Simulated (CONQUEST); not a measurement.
## Single-point calculation at one volume of an equation of state, with input and output: CdTe

The run: single-point calculation at one volume of an equation of state of CdTe (F-43m, 4 atoms in the cell). Method and program: Kohn-Sham DFT of a periodic cell, PBEsol, PseudoDojo NC PBEsol, no spin polarisation (CONQUEST 1.3).

The structure derives from an entry of the Crystallography Open Database. It belongs to a series of runs on one base structure; here: volume scaled by 1.0.

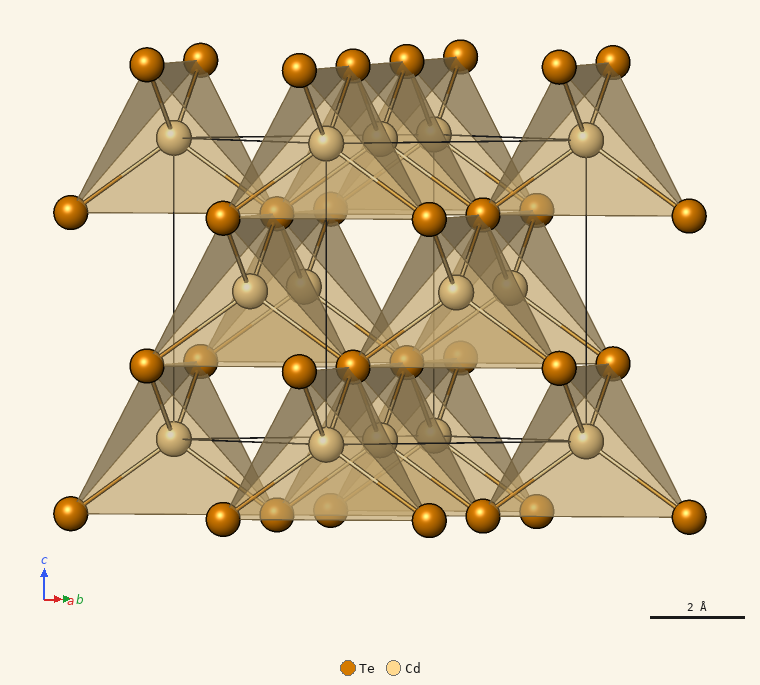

The structure as given in the input (polyhedral view of the cell 2 times as large as that of the calculation, set on its symmetry axes, seen at an oblique angle; polyhedra are completed across the faces of the cell).

**Input file**
```
IO.Title CdTe
IO.Coordinates coords.dat
IO.FractionalAtomicCoords T
IO.Iprint 2
IO.Iprint_init 1
General.NumberOfSpecies 2
General.PseudopotentialType hamann
AtomMove.TypeOfRun static
AtomMove.FullStress T
Grid.PointsAlongX 48
Grid.PointsAlongY 48
Grid.PointsAlongZ 60
DM.SolutionMethod diagon
Diag.MPMesh T
Diag.GammaCentred T
Diag.MPMeshX 6
Diag.MPMeshY 6
Diag.MPMeshZ 4
Diag.kT 0.00183747
minE.SCTolerance 1e-6
SC.MaxIters 100
IO.AtomChargeOutput T
%block ChemicalSpeciesLabel
1 127.600 Te
2 112.410 Cd
%endblock
```

Run on 1 thread of AMD EPYC (Zen 5), 32 GiB of memory available, shared host.

Launch command:
```bash
OMP_NUM_THREADS=1 Conquest
```

**Output**
```
Simulation cell dimensions:     8.5653 a0 x     8.5653 a0 x    12.1131 a0

      Atomic coordinates (a0)
         Atom         X         Y         Z  Species
            1    0.0000    4.2826    3.0283        1
            2    4.2826    0.0000    9.0849        1
            3    0.0000    0.0000    0.0000        2
            4    4.2826    4.2826    6.0566        2

         Monkhorst-Pack mesh:   6 x   6 x   4 gamma-centred
        This calculation includes non-local pseudopotentials,
         with a maximum core radius of      6.86982683

    Job title: CdTe
    Job to be run: static calculation

    Ground state search:
      Support functions represented with PAO basis
      1:1 PAO to SF mapping
      Non-spin-polarised electrons
      Solving for the K matrix using diagonalisation
      Using Fermi-Dirac smearing

    Integration grid size:     48 x   48 x   60

    Integration grid spacing:  0.178 a0 x 0.178 a0 x 0.202 a0

    Number of species:  2
    --------------------------------------------------------
    |   #  mass (au)  Charge (e)  SF Rad (a0)  NSF  Label  |
    --------------------------------------------------------
    |   1    127.600      16.000        7.268   18  Te     |
    |   2    112.410      20.000        7.066   19  Cd     |
    --------------------------------------------------------
          SCF tolerance:                 0.00000100
          SCF iterations:               100

    LibXC version:  6. 2. 2
    Using the GGA functional Perdew, Burke & Ernzerhof SOL
    Using the GGA functional Perdew, Burke & Ernzerhof SOL

           radial cut-off to be used is taken to be max PAO cut-off radius for this species:    6.869827

           greatest ang. mom. for making density from PAOs:  2

           radial cut-off to be used is taken to be max PAO cut-off radius for this species:    6.684721

           greatest ang. mom. for making density from PAOs:  2
    Minimum blocs/proc is     2160. Maximum blocs/proc is     2160
    set_atom_dens: In set_atomic_density, electrons :      72.000000000000
 matrix_size & matrix_size_padH =           74          74

    Screened ion int: energy:    -446.615332441915 Ha

    new_SC_potl: Starting.  Tolerance:  0.10000E-05

    PulayMixSC: Starting Pulay mixing, A_up =  0.500 A_dn =  0.500
    PulayMixSC: Spin non-polarised calculation.
          Harris-Foulkes Energy            :      -559.804953300518605 Ha
          (TS=0 as O(N) or entropic contribution is negligible)
          DFT Total Energy                 :      -559.759523043180252 Ha
          Total number of electrons        :        72.000000000000568
    PulayMixSC: Pulay iteration     1 residual:              0.11037E-02
          Harris-Foulkes Energy            :      -559.784659693183698 Ha
          GroundState Energy (E-(1/2)TS)   :      -559.784659725528400 Ha
          Free Energy (E-TS)               :      -559.784659757873101 Ha
          DFT Total Energy                 :      -559.783037398581882 Ha
          Total number of electrons        :        72.000034904643215
    PulayMixSC: Pulay iteration     2 residual:              0.43300E-03
          Harris-Foulkes Energy            :      -559.783812402245758 Ha
          GroundState Energy (E-(1/2)TS)   :      -559.783812409010352 Ha
          Free Energy (E-TS)               :      -559.783812415774946 Ha
          DFT Total Energy                 :      -559.783667844489401 Ha
          Total number of electrons        :        72.000050654650323
    PulayMixSC: Pulay iteration     3 residual:              0.19539E-03
          Harris-Foulkes Energy            :      -559.783692824355057 Ha
          GroundState Energy (E-(1/2)TS)   :      -559.783692833573241 Ha
          Free Energy (E-TS)               :      -559.783692842791311 Ha
          DFT Total Energy                 :      -559.783690928764486 Ha
          Total number of electrons        :        72.000069900245620
    PulayMixSC: Pulay iteration     4 residual:              0.19200E-04
          Harris-Foulkes Energy            :      -559.783691451417440 Ha
          GroundState Energy (E-(1/2)TS)   :      -559.783691460481805 Ha
          Free Energy (E-TS)               :      -559.783691469546170 Ha
          DFT Total Energy                 :      -559.783691361977162 Ha
          Total number of electrons        :        72.000071144224123
    PulayMixSC: Pulay iteration     5 residual:              0.49671E-05
          Harris-Foulkes Energy            :      -559.783691380304163 Ha
          GroundState Energy (E-(1/2)TS)   :      -559.783691389288720 Ha
          Free Energy (E-TS)               :      -559.783691398273277 Ha
          DFT Total Energy                 :      -559.783691378399908 Ha
          Total number of electrons        :        72.000071608957327
    PulayMixSC: Pulay iteration     6 residual:              0.38307E-06
    PulayMixSC: Reached SCF tolerance of  0.38307E-06 after      6 iterations
      | Number of electrons      =        72.000072
      |* band energy as 2Tr[K.H] =       -90.503839002630642 Ha
      |  screened ion-ion energy =      -446.615332441914518 Ha
      |  Ha correction           =         2.143238509473330 Ha
      |  XC correction           =       -24.807764306805851 Ha
      | GS Energy as E-(1/2)TS   =      -559.783691389288720 Ha
      | Free Energy as E-TS      =      -559.783691398273277 Ha
      |* Harris-Foulkes energy   =      -559.783691380304163 Ha
      |* DFT total energy        =      -559.783691378399908 Ha
      |  estimated accuracy      =        -0.000000001904255 Ha

    force: Forces on atoms (Ha/a0)
    force:  Atom   X              Y              Z
    force:     1   0.0000000000   0.0000000000  -0.0000000000
    force:     2  -0.0000000000  -0.0000000000   0.0000000000
    force:     3   0.0000000000  -0.0000000000   0.0000000000
    force:     4  -0.0000000000  -0.0000000000   0.0000000000

    force: Maximum force :        0.00000000(Ha/a0) on atom         3 in z direction
    force: Force Residual:        0.00000000 Ha/a0
    force: Total stress:         -2.30158771     0.00000000    -0.00000000 GPa
                            -0.00000000    -2.30158771     0.00000000
                            -0.00000000     0.00000000    -2.25709536
    force: Average pressure:      2.28675693 GPa

    force: Finished force
    get_E_and_F: Change in energy during last step of electronic optimisation:  0.71113E-07

    BIBLIOGRAPHY: Please consider citing the following references in the conquest.bib file

    CONQUEST:         Bowler2002pt, Miyazaki2004, Nakata2020
    Basis:            Bowler2019
    DM:               Bowler:2006xr
    Pseudopotentials: Hamann2013, Bowler2019
    XC references from LibXC:
```

**File coords.dat**
```
    8.5652865876     0.0000000000     0.0000000000
    0.0000000000     8.5652865876     0.0000000000
    0.0000000000     0.0000000000    12.1131444589
4
  0.0000000000   0.5000000000   0.2500000000 1 T T T
  0.5000000000   0.0000000000   0.7500000000 1 T T T
  0.0000000000   0.0000000000   0.0000000000 2 T T T
  0.5000000000   0.5000000000   0.5000000000 2 T T T
```

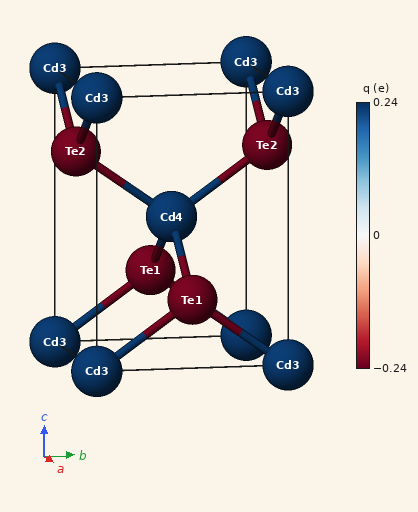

Mulliken charges, as the colour of each atom (ball-and-stick view of the cell of the calculation, seen slightly off an axis; atoms are numbered from 1 in the order of the input). By element: Te −0.23 and Cd +0.23 e.

**Key numbers**

- outcome: converged
- space group (tolerance 0.01 Å): F-43m (216)
- electrons treated: 72
- free energy: −15232.4902 eV
- Fermi energy: −4.098 eV
- gap on the k-point mesh: 0.99 eV
- pressure: 2.29 GPa
- largest force (length of the vector): under 0.001 eV/Å
- wall time: 29 s
- peak memory: 0.71 GiB
